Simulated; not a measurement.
System: CsCl-type RuAl, space group Pm-3m, 2 atoms in the cell.

```cif
data_structure
_symmetry_space_group_name_H-M 'Pm-3m'
_symmetry_Int_Tables_number 221
_cell_length_a 2.9916
_cell_length_b 2.9916
_cell_length_c 2.9916
_cell_angle_alpha 90.000
_cell_angle_beta 90.000
_cell_angle_gamma 90.000
_cell_volume 26.77
loop_
_atom_site_label
_atom_site_type_symbol
_atom_site_symmetry_multiplicity
_atom_site_Wyckoff_symbol
_atom_site_fract_x
_atom_site_fract_y
_atom_site_fract_z
_atom_site_occupancy
Ru1 Ru 1 b 0.50000 0.50000 0.50000 1
Al1 Al 1 a 0.00000 0.00000 0.00000 1
```

Level of theory: RPBE, built-in PAW, no spin polarisation, no spin-orbit coupling, 9×9×9 k mesh, 420 eV cutoff, Fermi-Dirac smearing of 0.05 eV.

What will the band structure look like? The path is Γ–X–M–Γ–R–X|M–R.

A metal: 3 bands cross the Fermi level along this path. Bands cross the Fermi level on every line of the path. At X the nearest levels lie 1.54 eV below and 0.49 eV above the Fermi level.

The PAW data sets were made with another functional. The cell is at 6 GPa in this functional.

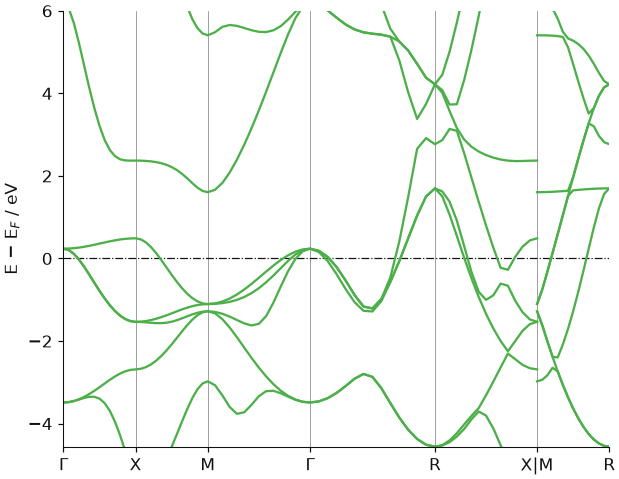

Band structure. Energies are counted from the Fermi level.

Time and hardware: a run of the RPBE band structure behind this (2 atoms in its input) took 1.1 s on 2 threads of Arm Neoverse V1, with a peak memory of 0.27 GiB. Launch command: `dft run input.yaml --threads 2 --pin off --max-ram 5632MiB --backend cpu --events-out ev --progress --plain --runs-dir out`. The host was shared, and the program was a development build.
